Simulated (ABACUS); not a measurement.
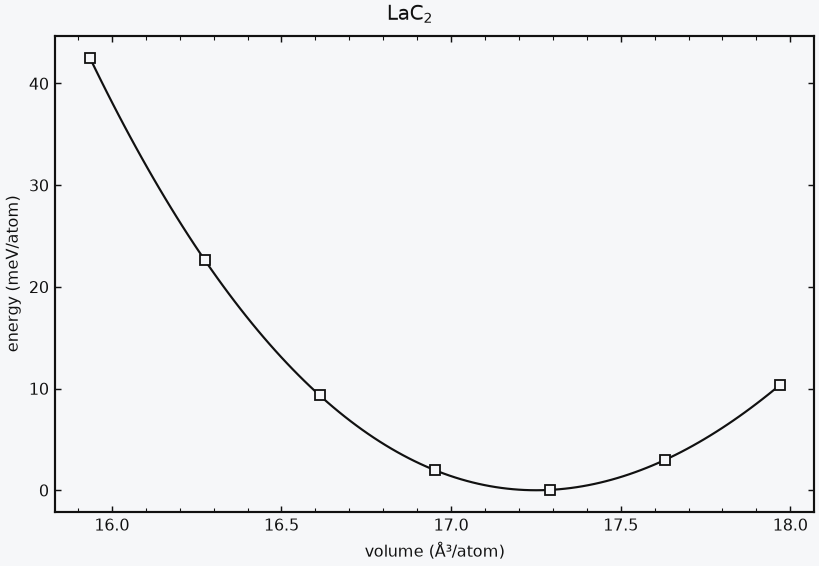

The plot gives the computed energy against volume for LaC₂, space group I4/mmm (No. 139).

Structure:
```
La C
1.0
    -1.96700    1.96700    3.28600
     1.96700   -1.96700    3.28600
     1.96700    1.96700   -3.28600
La C
1 2
Direct
  0.00000 0.00000 0.00000
  0.59700 0.59700 0.00000
  0.40300 0.40300 0.00000
```

Computed with ABACUS 3.10.1: DFT in plane waves or numerical atomic orbitals with pseudopotentials, no spin polarisation; energies at scaled volumes of the given cell, shape and fractions fixed, counted from the fit's minimum, third-order Birch-Murnaghan fit. Level: PBE.

k mesh 10×10×10; occupations Fermi–Dirac; smearing width 0.05 eV; potentials PseudoDojo NC SR 0.4.1 PBE standard; wave cutoff 1510 eV; density cutoff 6041 eV; program settings basis pw.

This calculation gives: equilibrium volume 17.25 Å³/atom and bulk modulus 119 GPa.

Now La is replaced by Ca on all its sites, which gives CaC₂ in the same structure. The second calculation uses wave cutoff 1115.667 eV. What happens?

The equilibrium volume falls from 17.25 to 16.13 Å³/atom (−6.5 %) and the bulk modulus falls from 119 to 93 GPa (−22 %).

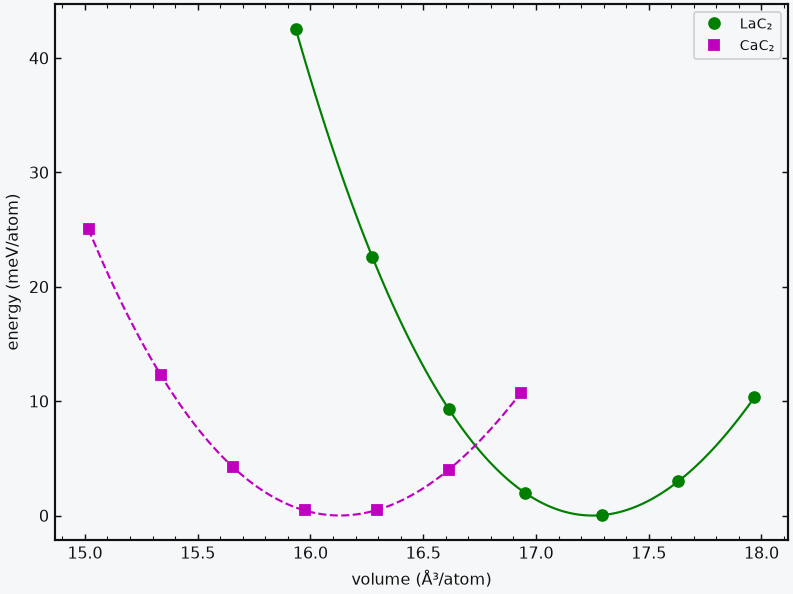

The two results together.

For both, limits of the calculation: the atomic fractions, and in a volume scan the shape, are frozen while scaling, which makes layered, chain and framework solids too stiff.

V0 and the bulk modulus come from third-order Birch–Murnaghan fits.

Timing: 16 timed runs behind this (PBE equation of state; inputs of 3 atoms) took 21 s to 8.6 min of wall time each (median 65 s), on 4 MPI ranks of Intel Xeon 6975P-C (Granite Rapids) or Intel Xeon Platinum 8488C (Sapphire Rapids). Launch command: `OMP_NUM_THREADS=1 mpirun -np 4 abacus > log`. The hosts were shared with other jobs.
